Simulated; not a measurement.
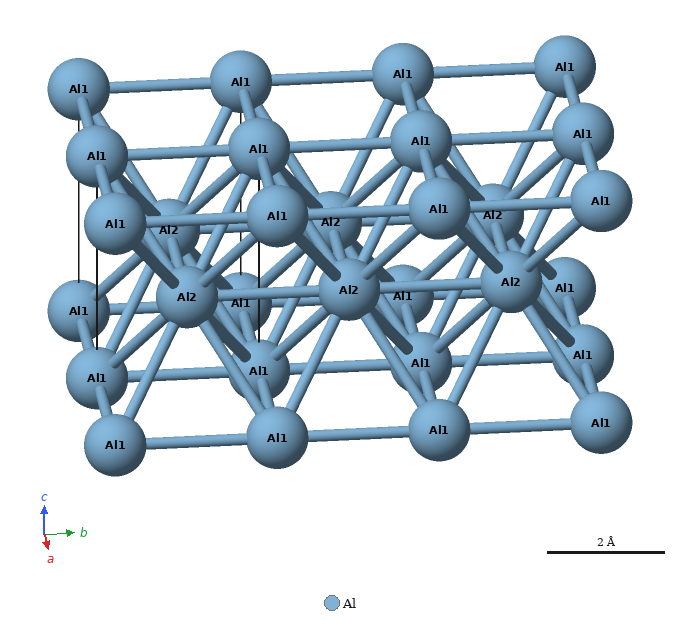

Figure 1. The structure as given in the input (ball-and-stick view of the cell of the calculation, repeated 2 × 3 × 1, seen at an oblique angle; atoms are numbered from 1 in the order of the input). Near neighbours in the crystal (not all of them lie inside the picture): Al has 12 Al at 2.79 to 2.87 Å.

**Run report: Al, geometry relaxation**

System: Al (I4/mmm, 2 atoms in the cell).
Method: DFT r2SCAN, scalar-relativistic, plane waves, PAW, no spin polarisation.

The structure derives from a Materials Project entry. It belongs to a series of runs on one base structure; here: uniaxial strain along c, a, b and atoms relaxed: +4.5 %. Figures and captions count atoms from 1; the log counts them from 0 in places.

**The program's output**
```
Engine: dft, aarch64-unknown-linux-gnu
Pseudopotentials: kind: paw
Pseudopotential: Al, paw, valence charge 3, recommended cutoff 500 eV (meta_gga), Al.paw
Functional definition: r2SCAN
  parameter k0 = 0.174
  parameter k1 = 0.065
  parameter a1 = 4.9479
  exchange = r2scan_x(k0 = k0, k1 = k1, a1 = a1)
  correlation = r2scan_c
Crystal: 2 atoms, lattice volume = 32.513 Å³
Basis set: ecut = 500 eV, 807 PW (Γ), exchange–correlation on 96×96×128 points (64 copies of the dense FFT grid, shifted against one another)
Bands: 7, of which v1, the nominal top of the filled ones, is band 3 counted from 1 (2 counted from 0)
Symmetry: 32 space group operations
Space group: I4/mmm (ITA 139), of the structure as read, at distance tolerance 3.2e-5 Å
k-points: 440 of 4536
Non-local potential: Al, projectors of the file, l = 0: 2, l = 1: 2, l = 2: 1
PAW form: soft (Blöchl's): semilocal exchange-correlation on the pseudo side does not see the compensation charge
PAW frozen core: Al, regenerated for the run's functional (the file was generated under x = pbe(κ = 0.804, μ = 0.2195149727645171), c = pbe(β = 0.06672455060314922))
PAW one-centre angular grid: Al, 302 points (default); XC on 160 Gauss nodes
Initial density: superposition of atomic densities (neutral atoms: chi_scale 0, normalization atom), corrected by the library's trained network
Initial wavefunctions: pseudopotential atomic-orbital guess
Functional: x = r2scan, c = r2scan; τ floored in thin density (d = 2e-4 eV/Å³)
SCF iter   1: F=—  HF=-1080.788301 eV  |F-HF|=—  |Δ(HF+E_count)|=         —  Δρ=3.45e-3  dr2=4.39e-3  dr2_τ=9.04e-3  ethr=1.77e-3  ⟨swp⟩=5.1  Hψ=24638  notcnv=0
preconditioner: auto → none  [metal: Δε(μ)=0.017 eV  Ē_g=9.713 eV  σ=0.100 eV  W_gap=0.10  n_scr=2 (ndim 8)  ℏωp=16.0 eV  f_vac=0.000  D(μ)=0.78/eV (n_scr^D=2)  sad-step TF]
SCF iter   2: F=—  HF=-1080.804043 eV  |F-HF|=—  |Δ(HF+E_count)|=   1.57e-2  Δρ=2.99e-3  dr2=3.29e-3  dr2_τ=8.61e-6  ethr=7.31e-5  ⟨swp⟩=2.0  Hψ=9578  notcnv=0  defer=94
SCF iter   3: F=—  HF=-1080.803447 eV  |F-HF|=—  |Δ(HF+E_count)|=   5.96e-4  Δρ=2.84e-4  dr2=1.33e-5  dr2_τ=2.54e-6  ethr=5.49e-5  ⟨swp⟩=1.0  Hψ=2985  notcnv=0  defer=94
SCF iter   4: F=—  HF=-1080.803503 eV  |F-HF|=—  |Δ(HF+E_count)|=   5.59e-5  Δρ=1.47e-4  dr2=6.79e-6  dr2_τ=1.65e-7  ethr=2.21e-7  ⟨swp⟩=2.0  Hψ=4328  notcnv=0  defer=94
SCF iter   5: F=—  HF=-1080.803503 eV  |F-HF|=—  |Δ(HF+E_count)|=   4.41e-7  Δρ=2.42e-5  dr2=1.80e-7  dr2_τ=3.41e-10  ethr=1.13e-7  ⟨swp⟩=2.1  Hψ=4310  notcnv=0  defer=94
SCF iter   6: F=-1080.803503 eV  HF=-1080.803503 eV  |F-HF|=1.78e-9  |Δ(HF+E_count)|=   2.65e-8  Δρ=7.09e-6  dr2=1.56e-8  dr2_τ=4.35e-11  ethr=1.67e-9  ⟨swp⟩=4.6  Hψ=13150  notcnv=0
SCF 1 converged in 6 iterations: F = -1080.803503 eV  dr2 = 1.56e-8
  greatest PAW one-centre occupation: 0.436 electrons in one spin orbital (limit 2), on the Al atom at site 1 (counted from 0), in its partial waves of l = 0
relax step   1: F+E_penalty+E_count = -1080.80350282 eV  Δ(F+E_penalty+E_count) = +0.000e0 eV  max|allowed force component| = 1.079e-32 eV/Å  Δτ_max = 0.0000 Å  P = -1.646 GPa  Ω = 32.513 Å³  fix = [c, alpha, beta, gamma]  reactions: c -3.891 GPa  (6 SCF iters, dr2 threshold 1.00e-7 eV, accepted)
Crystal: 2 atoms, lattice volume = 32.330 Å³
Initial density: handed on by an earlier stage of this run
Initial wavefunctions: those handed on with the density
iter 1 solved again at ethr=5.98e-8 eV; its pass at ethr=3.10e-3 eV (dr2=3.59e-6 eV) is discarded
SCF iter   1: F=—  HF=-1080.803795 eV  |F-HF|=—  |Δ(HF+E_count)|=         —  Δρ=1.10e-4  dr2=3.74e-6  dr2_τ=5.03e-6  ethr=5.98e-8  ⟨swp⟩=2.0  Hψ=27196  notcnv=0
preconditioner: auto → none  [metal: Δε(μ)=0.006 eV  Ē_g=9.754 eV  σ=0.100 eV  W_gap=0.04  n_scr=2 (ndim 8)  ℏωp=16.0 eV  f_vac=0.000  D(μ)=0.75/eV (n_scr^D=2)]
SCF iter   2: F=—  HF=-1080.803788 eV  |F-HF|=—  |Δ(HF+E_count)|=   7.04e-6  Δρ=6.78e-5  dr2=1.54e-6  dr2_τ=1.72e-8  ethr=5.98e-8  ⟨swp⟩=2.0  Hψ=4421  notcnv=0
SCF iter   3: F=-1080.803786 eV  HF=-1080.803786 eV  |F-HF|=6.17e-9  |Δ(HF+E_count)|=   1.26e-6  Δρ=1.32e-5  dr2=5.19e-8  dr2_τ=7.34e-10  ethr=3.33e-9  ⟨swp⟩=3.0  Hψ=10644  notcnv=0
SCF 2 converged in 3 iterations: F = -1080.803786 eV  dr2 = 5.19e-8
  greatest PAW one-centre occupation: 0.437 electrons in one spin orbital (limit 2), on the Al atom at site 1 (counted from 0), in its partial waves of l = 0
relax step   2: F+E_penalty+E_count = -1080.80378639 eV  Δ(F+E_penalty+E_count) = -2.836e-4 eV  max|allowed force component| = 5.701e-32 eV/Å  Δτ_max = 0.0000 Å  P = -1.133 GPa  Ω = 32.330 Å³  energy of the carried Pulay correction = +4.033e-6 eV  fix = [c, alpha, beta, gamma]  reactions: c -3.469 GPa  (3 SCF iters, dr2 threshold 2.00e-7 eV, accepted)
Crystal: 2 atoms, lattice volume = 32.341 Å³
iter 1 solved again at ethr=1.77e-9 eV; its pass at ethr=3.10e-3 eV (dr2=1.06e-7 eV) is discarded
SCF iter   1: F=—  HF=-1080.803787 eV  |F-HF|=—  |Δ(HF+E_count)|=         —  Δρ=1.80e-5  dr2=1.10e-7  dr2_τ=2.05e-8  ethr=1.77e-9  ⟨swp⟩=2.4  Hψ=27100  notcnv=0
preconditioner: auto → none  [metal: Δε(μ)=0.007 eV  Ē_g=9.753 eV  σ=0.100 eV  W_gap=0.04  n_scr=2 (ndim 8)  ℏωp=16.0 eV  f_vac=0.000  D(μ)=0.75/eV (n_scr^D=2)]
SCF iter   2: F=—  HF=-1080.803787 eV  |F-HF|=—  |Δ(HF+E_count)|=   1.04e-7  Δρ=1.01e-5  dr2=3.38e-8  dr2_τ=9.34e-11  ethr=1.77e-9  ⟨swp⟩=2.0  Hψ=4407  notcnv=0
SCF iter   3: F=-1080.803787 eV  HF=-1080.803787 eV  |F-HF|=7.34e-11  |Δ(HF+E_count)|=   8.91e-9  Δρ=1.30e-6  dr2=5.25e-10  dr2_τ=6.13e-12  ethr=4.96e-11  ⟨swp⟩=3.0  Hψ=10155  notcnv=0
SCF 3 converged in 3 iterations: F = -1080.803787 eV  dr2 = 5.25e-10
relax step   3: F+E_penalty+E_count = -1080.80378735 eV  Δ(F+E_penalty+E_count) = -9.653e-7 eV  max|allowed force component| = 3.636e-31 eV/Å  Δτ_max = 0.0000 Å  P = -1.165 GPa  Ω = 32.341 Å³  energy of the carried Pulay correction = +3.784e-6 eV  fix = [c, alpha, beta, gamma]  reactions: c -3.496 GPa  (3 SCF iters, dr2 threshold 2.98e-9 eV, accepted)
Initial wavefunctions: pseudopotential atomic-orbital guess (no wavefunctions were taken with the density)
iter 1 solved again at ethr=2.97e-9 eV; its pass at ethr=3.10e-3 eV (dr2=1.78e-7 eV) is discarded
SCF iter   1: F=—  HF=-1080.803783 eV  |F-HF|=—  |Δ(HF+E_count)|=         —  Δρ=1.66e-6  dr2=5.59e-10  dr2_τ=7.67e-11  ethr=2.97e-9  ⟨swp⟩=3.1  Hψ=34171  notcnv=0
preconditioner: auto → none  [metal: Δε(μ)=0.006 eV  Ē_g=9.753 eV  σ=0.100 eV  W_gap=0.04  n_scr=2 (ndim 8)  ℏωp=16.0 eV  f_vac=0.000  D(μ)=0.75/eV (n_scr^D=2)]
SCF iter   2: F=—  HF=-1080.803783 eV  |F-HF|=—  |Δ(HF+E_count)|=   2.50e-9  Δρ=8.37e-7  dr2=1.36e-10  dr2_τ=1.40e-12  ethr=9.31e-12  ⟨swp⟩=2.2  Hψ=4248  notcnv=0
SCF iter   3: F=-1080.803783 eV  HF=-1080.803783 eV  |F-HF|=2.27e-13  |Δ(HF+E_count)|=  1.64e-10  Δρ=2.90e-8  dr2=2.04e-13  dr2_τ=9.53e-15  ethr=1.00e-12  ⟨swp⟩=3.2  Hψ=12430  notcnv=0
SCF 4 converged in 3 iterations: F = -1080.803783 eV  dr2 = 2.04e-13
relax step   4: F+E_penalty+E_count = -1080.80378333 eV  Δ(F+E_penalty+E_count) = +4.019e-6 eV  max|allowed force component| = 4.314e-31 eV/Å  Δτ_max = 0.0000 Å  P = -1.165 GPa  Ω = 32.341 Å³  fix = [c, alpha, beta, gamma]  reactions: c -3.496 GPa  stress off target by 1.05e-4 GPa on what of the cell is left free  SCF on the basis re-selected at this cell (its energy is not comparable with the rows above)  (3 SCF iters)
```

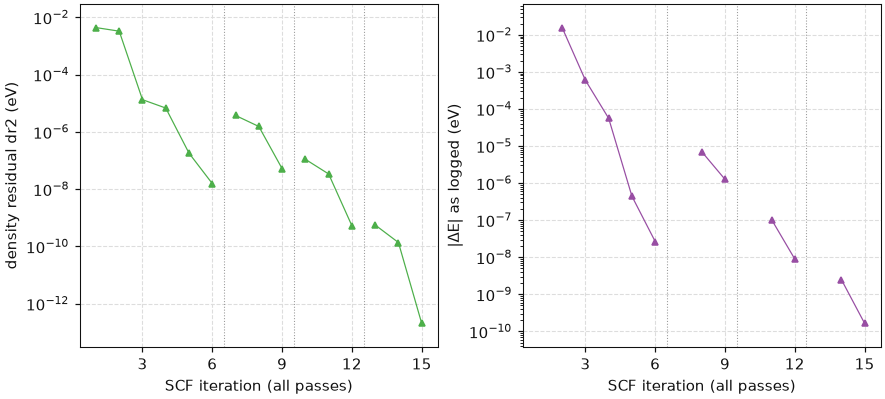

Figure 2. Convergence of the self-consistent field: density residual dr2 and size of the energy change against the SCF iteration. The dotted lines part the SCF passes of the relaxation: geometry steps, rejected trials and re-solves on a re-selected basis. The passes take 6, 3, 3 and 3 iterations.

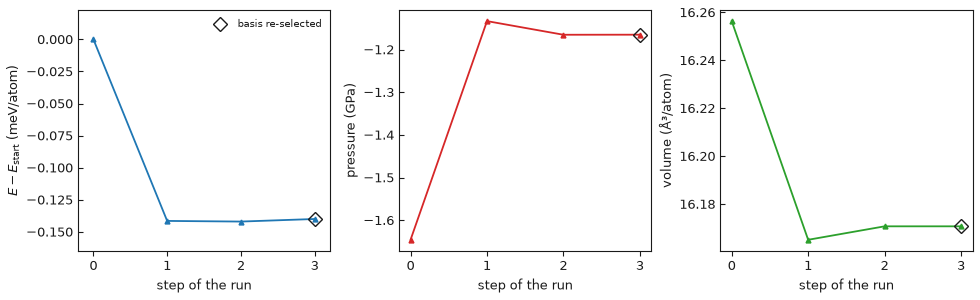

Figure 3. Progress of the relaxation, step by step (the first geometry is step 0 here and step 1 in the log). The atoms keep their places relative to the cell (all moves are under 0.005 Å). Cell: a = b 2.791 → 2.784 Å (−0.3 %), c stays at 4.172 Å. Volume −0.5 %. Distances before and after: Al1–Al1 2.791 → 2.784 Å. The space group stays I4/mmm (No. 139). Over 2 geometry steps the energy falls by 0.1 meV per atom. All forces vanish by symmetry, so only the cell relaxes. The pressure goes from −1.65 to −1.17 GPa. A last SCF at the same geometry on a re-selected plane-wave basis shifts the energy by +0.0 meV per atom. (Atoms are counted from 1 in the order of the input.)

```
basis re-selected at this cell: Δ(F+E_penalty+E_count) = +4.019e-6 eV, ΔP = +0.000 GPa vs the last step (what re-selecting the basis moved, of the pressure what is left beyond the Pulay correction that the steps carried, after the strain that the cell walked since its last selection, with what the two solves' SCF thresholds leave and, on support functions, any second-order correction that the steps lacked; it is no measure of the basis error at this ecutwfc). This SCF's stress stands 1.05e-4 GPa from its target on what of the cell is left free (relax.cell.stress_tol is 1.50e-2 GPa) and its largest allowed force component is 4.31e-31 eV/Å (relax.f_tol is 8.00e-3 eV/Å): within both
SCF converged after 3 iterations
Free energy (F): -1080.803783 eV
Harris-Foulkes:  -1080.803783 eV  (|F-HF|=2.27e-13)
Internal energy: -1080.800014 eV  (E = F + TS)
E sigma→0 (E₀):  -1080.801899 eV
Entropy (-TS):   -0.003769 eV (-1.885 meV/atom)
Fermi energy:    8.193032 eV
--- Per-component energies (eV) ---
  E_band       = 20.479499
  E_kinetic    = 46.557211
  E_local      = 21.144670  (includes V_loc(G=0)·N_el)
  E_nonlocal   = 19.185354
  E_hartree    = 0.235768
  E_xc         = -73.607574
  E_vxc        = -62.550014  (∫ρ·V_xc dr)
  E_paw        = -946.184439  (= ΣΔE_a)
  E_vpaw       = -6.781863  (= ΣTr[D̂ρ^β])
  E_aug_tail   = -0.000002  (compensation charges beyond the density's cutoff)
  E_vtau       = 2.452607  (kinetic-family band-sum trace: ∫τ·v_τ [+ j·A + Jᵃ·Aᵃ] dr)
  E_ewald      = -148.010786
  E_core_change = -0.120216  (= ΣΔE_core)
  E_smearing   = -0.003769  (= −TS)
  E_closure    = 0.000000  (closes the sum)
  Σ components = -1080.803783   (vs F -1080.803783, Δ=0.00e0)
--- Forces (eV/Å), atoms counted from 1 ---
  atom   1  Al    -0.00000000    -0.00000000     0.00000000
  atom   2  Al    -0.00000000     0.00000000     0.00000000
  max |Σ_I F_I| component: 1.23e-31 eV/Å
--- Stress (GPa, compression-positive) ---
        0.000105      -0.000000       0.000000
        0.000000       0.000105       0.000000
        0.000000       0.000000      -3.495960
  P = ⅓ Tr σ = -1.1653 GPa (-11.653 kbar)
--- Band table (eV; the first three rows and the last of 440) ---
  k-point 0: bands = ["-3.7979", "4.3906", "5.7100", "14.1464", "15.0765", "15.0765", "19.0455"]
  k-point 1: bands = ["-3.7518", "3.6929", "6.4881", "14.1915", "15.1152", "15.1152", "19.0871"]
  k-point 2: bands = ["-3.6137", "2.6614", "7.7605", "14.3265", "15.2312", "15.2312", "19.2113"]
  k-point 439: bands = ["7.3548", "7.3548", "7.3548", "7.3548", "8.4210", "8.4210", "10.0828"]
--- Relaxed structure (3 steps of the walk, 3 accepted, 1 SCFs on fresh bases) ---
  F+E_penalty+E_count = -1080.80378333 eV   max|allowed force component| = 4.314e-31 eV/Å   (the final SCF, on the basis selected at the relaxed cell)
  cell:  # Å, volume = 32.3414 Å³
    - [1.9686750189002797, 1.9686750189002797, 0.0]
    - [-1.9686750189002797, 1.9686750189002797, 0.0]
    - [0.0, 0.0, 4.1723499406]
  atoms:
    - { symbol: Al, position: [0.0, 0.0, 0.0] }
    - { symbol: Al, position: [0.5000000000000001, 0.5000000000000001, 0.5000000000000001] }
```

**Trajectory as extended XYZ (Å, eV, eV/Å), 4 frames, from step=1 to step=4**
```
2
Lattice="1.9739 1.9739 0.0000 -1.9739 1.9739 0.0000 0.0000 0.0000 4.1723" Properties=species:S:1:pos:R:3:forces:R:3 step=1 energy=-1080.80350 pressure_GPa=-1.65
Al    0.0000    0.0000    0.0000    0.0000   0.0000   0.0000
Al    0.0000    1.9739    2.0862    0.0000   0.0000   0.0000
2
Lattice="1.9683 1.9683 0.0000 -1.9683 1.9683 0.0000 0.0000 0.0000 4.1723" Properties=species:S:1:pos:R:3:forces:R:3 step=2 energy=-1080.80379 pressure_GPa=-1.13
Al    0.0000    0.0000    0.0000    0.0000   0.0000   0.0000
Al    0.0000    1.9683    2.0862    0.0000   0.0000   0.0000
2
Lattice="1.9687 1.9687 0.0000 -1.9687 1.9687 0.0000 0.0000 0.0000 4.1723" Properties=species:S:1:pos:R:3:forces:R:3 step=3 energy=-1080.80379 pressure_GPa=-1.17
Al    0.0000    0.0000    0.0000    0.0000   0.0000   0.0000
Al    0.0000    1.9687    2.0862    0.0000   0.0000   0.0000
2
Lattice="1.9687 1.9687 0.0000 -1.9687 1.9687 0.0000 0.0000 0.0000 4.1723" Properties=species:S:1:pos:R:3:forces:R:3 step=4 energy=-1080.80378 pressure_GPa=-1.17
Al    0.0000    0.0000    0.0000    0.0000   0.0000   0.0000
Al    0.0000    1.9687    2.0862    0.0000   0.0000   0.0000
```

This output came from the following input.

**The input**
```yaml
crystal:
  lattice:
    - [1.973880863, 1.973880863, 0.0]
    - [-1.973880863, 1.973880863, 0.0]
    - [0.0, 0.0, 4.1723499406]
  atoms:
    - { symbol: Al, position: [0.0, 0.0, 0.0] }
    - { symbol: Al, position: [0.5, 0.5, 0.5] }
basis:
  ecutwfc: 500
kpoints:
  mp_grid: { grid: [18, 18, 14] }
hamiltonian:
  xc: r2scan
scf:
  occupations: { method: gaussian, width: 0.1 }
output:
  forces: true
  stress: true
  eigenvalues: true
relax:
  adjacent_minimum: "off"
  f_tol: 0.008
  max_steps: 40
  cell: { stress_tol: 0.015, fix: [c, angles] }
```

Command:
```bash
dft run input.yaml --threads 1 --pin off --max-ram 2560MiB --backend cpu --events-out ev --progress --plain --runs-dir out
```

**Results in brief**

- outcome: converged
- space group (tolerance 0.01 Å): I4/mmm (139)
- electrons treated: 6
- free energy: −1080.8038 eV
- Fermi energy: 8.193 eV
- gap on the k-point mesh: none (metallic)
- pressure: −1.17 GPa
- final volume: 32.34 Å³
- largest force (length of the vector) at the end: under 0.001 eV/Å
- final cell: a = 2.784 Å, b = 2.784 Å, c = 4.172 Å, α = 90.00°, β = 90.00°, γ = 90.00°
- hardware: 1 thread of Arm Neoverse V2, 24 GiB of memory available, shared host
- wall time: 46 s
- peak memory: 0.52 GiB
